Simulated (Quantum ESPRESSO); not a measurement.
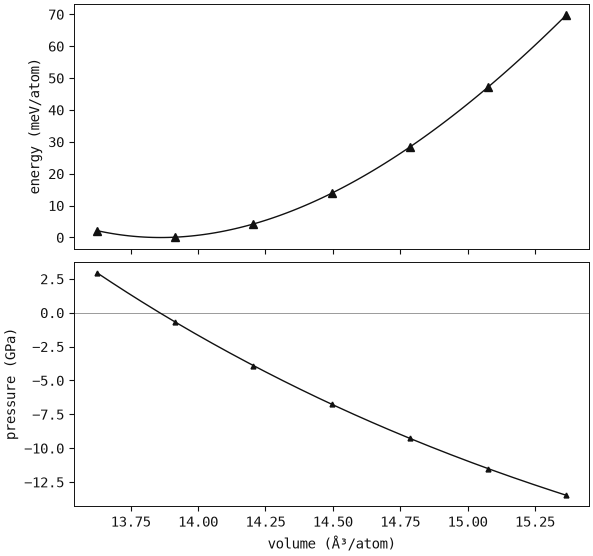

The picture above shows the energy and pressure against volume for SnO₂, space group R-3m (No. 166).

Cell as given: a = 5.151 Å, b = 5.151 Å, c = 5.151 Å, α = 36.59°, β = 36.59°, γ = 36.59°; 3 atoms.

How it was computed, with Quantum ESPRESSO 7.5: plane-wave DFT, no spin polarisation; energies at scaled volumes of the given cell, shape and fractions fixed, counted from the fit's minimum, third-order Birch-Murnaghan fit. Level: r2SCAN.

- k mesh: 4×4×4
- occupations: Fermi–Dirac
- smearing width: 0.05 eV
- potentials: SG15 PBE 1.2
- wave cutoff: 1197 eV
- density cutoff: 4789 eV

Give the values behind the plot as a table.

| volume (Å³/atom) | energy (meV/atom) | pressure (GPa) |
| --- | --- | --- |
| 13.63 | 2.15 | 2.94 |
| 13.92 | 0.11 | −0.69 |
| 14.21 | 4.26 | −3.90 |
| 14.50 | 13.88 | −6.75 |
| 14.79 | 28.36 | −9.27 |
| 15.08 | 47.14 | −11.50 |
| 15.37 | 69.70 | −13.47 |

Limits of the calculation: coarse k mesh; potentials made for another functional; the atomic fractions, and in a volume scan the shape, are frozen while scaling, which makes layered, chain and framework solids too stiff.

Run time: the r2SCAN equation of state behind this (3 atoms in its input) took 16 min of wall time on 2 MPI ranks of Intel Xeon Platinum 8488C (Sapphire Rapids). Launch command: `OMP_NUM_THREADS=1 mpirun -n 2 pw.x -nk 2 -in pw.in > pw.out`. The host was shared with other jobs, which can slow a run.
